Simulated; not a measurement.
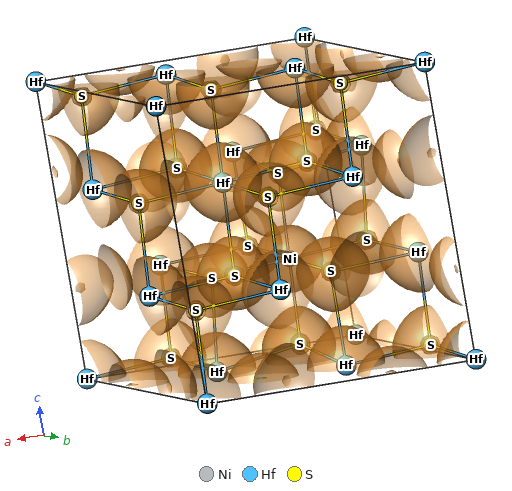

*Hf₈NiS₁₈ (cell charge +1, with a compensating background) (cell with a defect). Isosurface of the valence electron density at 0.6 e/Å³ (orange), seen at an oblique angle. Sticks mark near contacts.*

Spin-polarised.

All numbers below come from DFT PBE+D3(BJ), scalar-relativistic, plane waves, PAW.

```cif
data_structure
_symmetry_space_group_name_H-M 'P 1'
_symmetry_Int_Tables_number 1
_cell_length_a 8.5032
_cell_length_b 8.5032
_cell_length_c 8.5032
_cell_angle_alpha 79.002
_cell_angle_beta 79.002
_cell_angle_gamma 79.002
_cell_volume 584.79
loop_
_atom_site_label
_atom_site_type_symbol
_atom_site_fract_x
_atom_site_fract_y
_atom_site_fract_z
_atom_site_occupancy
Ni1 Ni 0.33185 0.33373 0.33428 1
Hf1 Hf 0.33156 0.00232 0.66560 1
Hf2 Hf 0.00005 0.66523 0.33420 1
Hf3 Hf 0.66317 0.00214 0.33424 1
Hf4 Hf 0.99980 0.33371 0.66578 1
Hf5 Hf 0.33171 0.66541 0.00253 1
Hf6 Hf 0.99875 0.00083 0.00127 1
Hf7 Hf 0.66433 0.66657 0.66705 1
Hf8 Hf 0.66323 0.33369 0.00279 1
S1 S 0.69215 0.69409 0.36014 1
S2 S 0.69201 0.35958 0.69469 1
S3 S 0.35500 0.05137 0.35751 1
S4 S 0.04960 0.35704 0.35760 1
S5 S 0.35750 0.69423 0.69475 1
S6 S 0.69256 0.02749 0.02804 1
S7 S 0.35499 0.35712 0.05200 1
S8 S 0.02536 0.02748 0.69512 1
S9 S 0.02546 0.69455 0.02808 1
S10 S 0.61417 0.31035 0.31085 1
S11 S 0.63776 0.97278 0.64051 1
S12 S 0.30841 0.61588 0.31100 1
S13 S 0.97112 0.97317 0.30826 1
S14 S 0.30817 0.31050 0.61651 1
S15 S 0.63785 0.63994 0.97324 1
S16 S 0.30563 0.97325 0.97371 1
S17 S 0.97053 0.63990 0.64045 1
S18 S 0.97115 0.30777 0.97372 1
```

Q: Which contacts does the surface bridge?

A: At this value the density breaks into separate islands; it holds about 75 % of the electrons treated as valence (semicore included). It bridges none of the near contacts. It is pinched off along the sampled Ni–S (2.34 Å) and Hf–S (2.54 Å) contacts. On the grid the lowest density along these lines, outside the cores, is 0.47 e/Å³ (Ni–S, 2.34 Å) and 0.46 e/Å³ (Hf–S, 2.54 Å).

Q: Metal or insulator at this level of theory?

A: It has no gap at the Fermi level in this calculation.

Run time: the PBE+D3(BJ) relaxation behind this (27 atoms in its input) needed 4.2 min (wall time) on 4 threads of Arm Neoverse V2, with a peak memory of 2.6 GiB. The command was `dft run input.yaml --threads 4 --pin off --max-ram 10240MiB --backend cpu --events-out ev --progress --plain --runs-dir out`. The host was shared, and the program was a development build.
